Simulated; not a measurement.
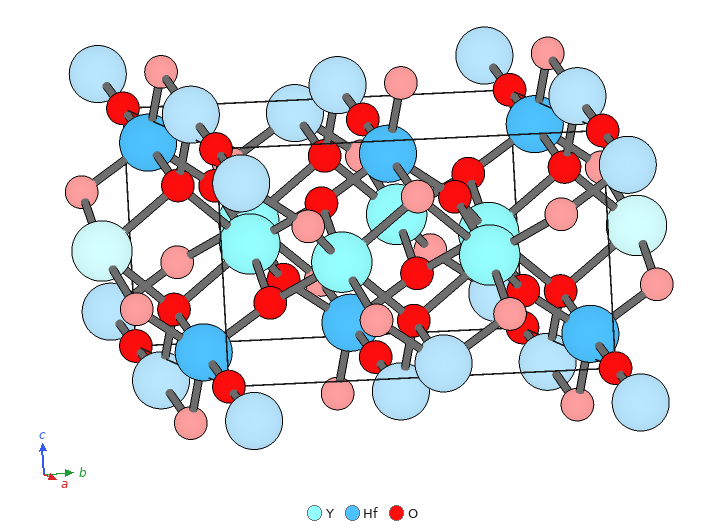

The figure gives a ball-and-stick picture of the atoms, viewed slightly off an axis. The parallelepiped is the conventional unit cell. Atoms of adjacent cells appear where they bond to atoms in the box, in fainter colours.

Y2Hf2O7, space group C2/m (No. 12), a = 6.885 Å, b = 9.471 Å, c = 5.536 Å, α = 90.00°, β = 99.95°, γ = 90.00°. It goes back to a structure listed in the Materials Project. Earlier steps of the study, as a rule a relaxation of our own, may have changed the cell and positions, so they can lie some per cent off the listed ones. A calculation with the program used it as input.

This one geometry was computed with an electronic-structure code (DFT, plane waves, PAW) at five levels of theory: PBE with spin-orbit coupling, HSE06, r2SCAN, PBE and PBE0. It was relaxed beforehand with r2SCAN.

Which level gives the highest pressure at this volume, and what does that say about its equilibrium volume?

Answer. Highest: PBE with spin-orbit coupling (2.7 GPa) and PBE (2.8 GPa), which points to the largest equilibrium volume. Lowest, with the smallest volume: HSE06 (-0.2 GPa), r2SCAN (0.0 GPa) and PBE0 (-0.2 GPa). Levels within 0.5 GPa of each other can't be told apart.

How does the band gap change with the level of theory?

Answer. PBE: a gap of 4.45 eV, indirect; PBE with spin-orbit coupling: a gap of 4.45 eV, indirect; r2SCAN: a gap of 4.90 eV, indirect; HSE06: a gap of 5.92 eV, indirect; PBE0: a gap of 6.65 eV, indirect.

Collect the results in a table.

Answer.
| level | cutoff (eV) | k-mesh of the run's cell | gap (eV) | pressure (GPa) |
| --- | --- | --- | --- | --- |
| PBE with spin-orbit coupling | 420 | 6×6×6 | 4.45 | 2.7 |
| HSE06 | 420 | 4×4×4 | 5.92 | -0.2 |
| r2SCAN | 500 | 6×6×6 | 4.90 | 0.0 |
| PBE | 420 | 6×6×6 | 4.45 | 2.8 |
| PBE0 | 420 | 4×4×4 | 6.65 | -0.2 |

Gaps are taken on the k-mesh, the band path or extra points of each run.

Time and hardware: 5 timed runs behind this (inputs of 11 atoms) took 12 to 92 s of wall time each (median 22 s), on one NVIDIA H100 GPU, with 2 threads of AMD EPYC 7R13 (Zen 3). Among them: r2SCAN single point, 12 s; PBE band structure, 17 s; PBE0 single point, 78 s; HSE06 single point, 92 s. This isn't a like-for-like benchmark. The hosts were shared with other jobs. The program was a development build.
